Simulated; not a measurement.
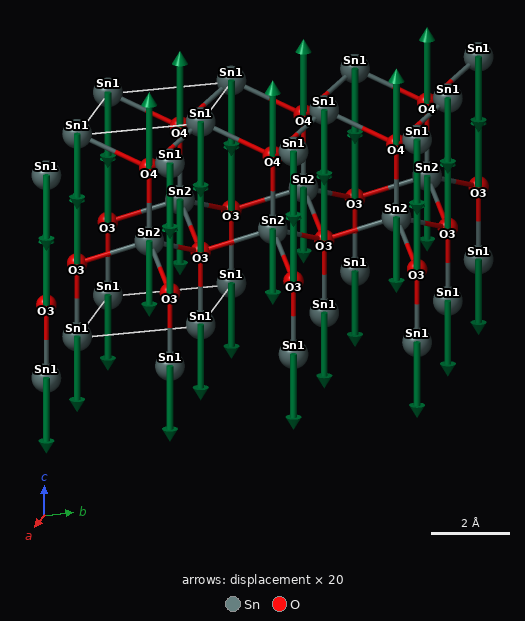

This is a relaxation of solid SnO (a generated structure, set up in P6_3mc) (coarse preliminary run). The starting structure is drawn; green arrows show the displacements (the part carried along by the change of the cell is left out), 20 times their true length.

A ball-and-stick model of the cell of the calculation, repeated 2 × 3 × 1 with one cell outlined, seen slightly off an axis.

Case: Co → Sn on all its sites, cell and atoms relaxed.

All numbers below come from DFT PBE, scalar-relativistic, plane waves, PAW. (plane-wave cutoff 420 eV; k-point mesh 6 × 6 × 4; occupations gaussian; smearing width 0.1 eV; no spin polarisation; cell and atoms relaxed; force threshold 0.05 eV/Å; at most 60 steps)

Describe the change and its energy.

The largest moves relative to the cell, 0.10 Å, are those of Sn1, Sn2, O3 and O4. Sn1 goes along −c. Largest moves by element: Sn 0.10 Å, O 0.10 Å. The drawn cell changes as follows: a = b 3.303 → 3.365 Å (+1.9 %), c 5.515 → 8.953 Å (+62.4 %); the volume changes by +68.6 %. Among the contacts that change: Sn1–O3 1.989 → 3.436 Å, Sn1–O4 2.056 → 2.204 Å. Near contacts open: Sn1–O3 (1.99 → 3.44 Å), Sn2–O4 (1.99 → 3.44 Å). Among the angles between lasting bonds that change: Sn1–O4–Sn1 106.9° → 99.5°, O4–Sn1–O4 106.9° → 99.5°. The space group stays P6_3mc (No. 186). Over 20 accepted moves (24 points after the start) the energy falls by 5.039 eV per cell of the calculation. Largest force component: 0.006 eV/Å at the start, 0.0058 eV/Å at the end. The pressure goes from 68.45 to 0.10 GPa. At 4 points the geometry stayed and the basis and grid were re-selected for the new cell (energy shift of 0.436 eV per cell of the calculation at most each time). Cost: 75 s on 1 thread of Arm Neoverse V2 (shared host), peak memory 0.33 GiB.
